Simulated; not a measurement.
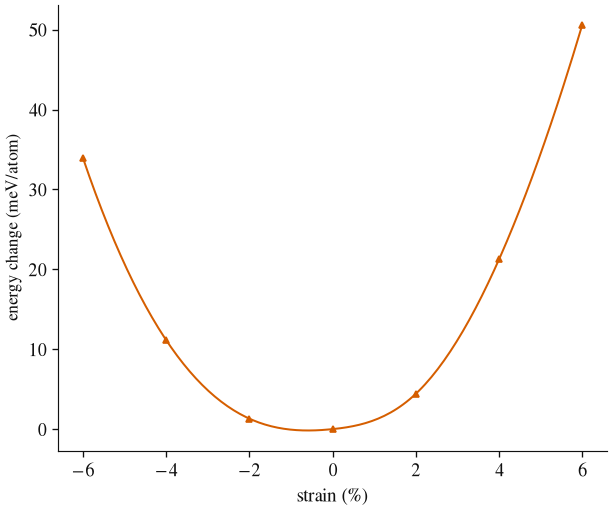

Energy change against strain for BeNi, space group Pm-3m (No. 221).

The energy rises on both sides of the starting structure, which is therefore the lowest of these points. The energy change is 33.93 meV/atom at strain −6 % and 50.56 meV/atom at 6 %; the lowest computed point is at strain 0 % (0.00 meV/atom), in a single well. The solid is metallic at every point.

Method: energy, stress and cell of a relaxed crystal along a series of strains, atoms and what the cell freedom names relaxed within the symmetry; plane waves with PAW datasets, Γ-centred k mesh; energies extrapolated to zero smearing. Level: PBEsol, no spin polarisation.

wave cutoff 420 eV; k mesh 16×16×16; occupations Gaussian; smearing width 0.1 eV; strain kind biaxial in the ab plane; cell freedom length and tilt of c free.

The given structure:
```yaml
crystal:
  lattice:
    - [2.58322, 0.00000, 0.00000]
    - [0.00000, 2.58322, 0.00000]
    - [0.00000, 0.00000, 2.58322]
  atoms:
    - { symbol: Be, position: [0.00000, 0.00000, 0.00000] }
    - { symbol: Ni, position: [0.50000, 0.50000, 0.50000] }
```

Note: no spin polarisation, a magnetic state may lie lower.

Wall time of the runs with 2 atoms in the input: PBEsol single point, 2 s; PBEsol cell relaxation (6 runs), 17 to 30 s each. They ran on one thread (processor not recorded). The times give a sense of scale, and aren't a controlled comparison. The program was a development build.
